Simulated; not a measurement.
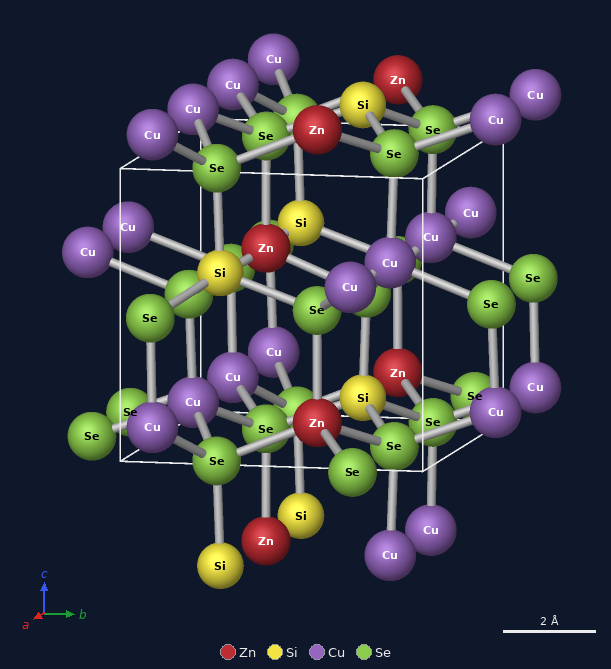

Ball-and-stick model, viewed slightly off an axis. Lines trace the edges of the conventional unit cell. Atoms just outside the outline that bond to atoms inside are added.

ZnCu2SiSe4, space group Pmn2_1 (No. 31), a = 7.741 Å, b = 6.771 Å, c = 6.450 Å, α = 90.00°, β = 90.00°, γ = 90.00°. Provenance: a structure listed in the Materials Project. Earlier steps of the study may have refined or changed the cell and positions. It was run through an electronic-structure code as a DFT input.

This one geometry was computed with an electronic-structure code (DFT, plane waves, PAW) at five levels of theory: PBE, r2SCAN, PBE0, HSE06 and PBE with spin-orbit coupling. It was relaxed beforehand with r2SCAN.

Which level gives the highest pressure at this volume, and what does that say about its equilibrium volume?

Answer. Highest: PBE (2.3 GPa) and PBE with spin-orbit coupling (2.3 GPa), which points to the largest equilibrium volume. Lowest, with the smallest volume: r2SCAN (0.0 GPa). Levels within 0.5 GPa of each other can't be told apart.

How does the band gap change with the level of theory?

Answer. PBE with spin-orbit coupling: a gap of 0.50 eV, direct; PBE: a gap of 0.52 eV, direct; r2SCAN: a gap of 0.92 eV, direct; HSE06: a gap of 1.70 eV, direct; PBE0: a gap of 2.38 eV, direct.

Collect the results in a table.

Answer.
| level | cutoff (eV) | k-mesh of the run's cell | gap (eV) | pressure (GPa) |
| --- | --- | --- | --- | --- |
| PBE | 420 | 4×4×4 | 0.52 | 2.3 |
| r2SCAN | 500 | 4×4×4 | 0.92 | 0.0 |
| PBE0 | 420 | 2×2×2 | 2.38 | 0.9 |
| HSE06 | 420 | 2×2×2 | 1.70 | 1.0 |
| PBE with spin-orbit coupling | 420 | 4×4×4 | 0.50 | 2.3 |

Gaps are taken on the k-mesh, the band path or extra points of each run.

Run times: 5 timed runs behind this (inputs of 16 atoms) needed 25 s to 2.1 min of wall time each (median 39 s), on one NVIDIA H100 GPU, with 2 threads of AMD EPYC 7R13 (Zen 3). For example: r2SCAN single point, 25 s; PBE band structure, 39 s; HSE06 single point, 2.1 min; PBE0 single point, 2.1 min. Each time covers all that its run computed. The hosts were shared with other jobs. The program was a development build.
